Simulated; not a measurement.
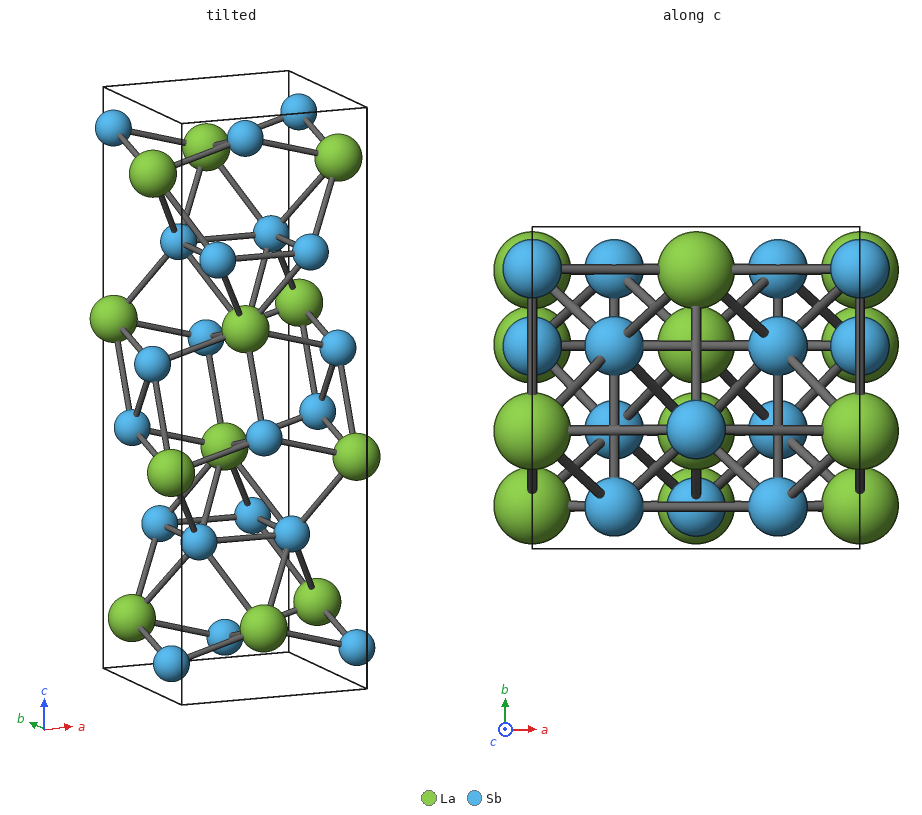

This ball-and-stick model is shown slightly off an axis and along the c axis. Thin lines show the conventional unit cell, with boundary atoms drawn in all their periodic places.

LaSb2, space group Cmce (No. 64), a = 6.366 Å, b = 6.252 Å, c = 18.722 Å, α = 90.00°, β = 90.00°, γ = 90.00°. The starting point was a structure listed in the Materials Project. Earlier steps of the study may have refined or changed the cell and positions. It was run through an electronic-structure code as a DFT input.

This one geometry was computed with an electronic-structure code (DFT, plane waves, PAW) at five levels of theory: LDA, PBEsol, r2SCAN, PBE with spin-orbit coupling and PBE.

Which level gives the highest pressure at this volume, and what does that say about its equilibrium volume?

Answer. Highest: r2SCAN (-0.1 GPa), PBE with spin-orbit coupling (0.0 GPa) and PBE (0.0 GPa), which points to the largest equilibrium volume. Lowest, with the smallest volume: LDA (-4.1 GPa). Levels within 0.5 GPa of each other can't be told apart.

How does the band gap change with the level of theory?

Answer. All levels give a metal.

Collect the results in a table.

Answer.
| level | cutoff (eV) | k-mesh of the run's cell | gap (eV) | pressure (GPa) |
| --- | --- | --- | --- | --- |
| LDA | 420 | 6×6×2 | metal | -4.1 |
| PBEsol | 420 | 6×6×2 | metal | -2.7 |
| r2SCAN | 500 | 6×6×2 | metal | -0.1 |
| PBE with spin-orbit coupling | 420 | 6×6×2 | metal | 0.0 |
| PBE | 420 | 6×6×2 | metal | 0.0 |

Gaps are taken on the k-mesh, the band path or extra points of each run.

Wall times with 12 atoms in the input: PBEsol single point, 10 s; LDA single point, 10 s; r2SCAN single point, 21 s; PBE single point, 46 s; PBE single point with spin-orbit coupling, 2.5 min. They ran on 4 threads of Intel Xeon 6975P-C (Granite Rapids). Launch command: `dft run input.yaml --threads 4 --pin off --max-ram 8192MiB --backend cpu --events-out ev --progress --plain --runs-dir out`. This isn't a like-for-like benchmark. The hosts were shared, so the times are rough. The program was a development build.
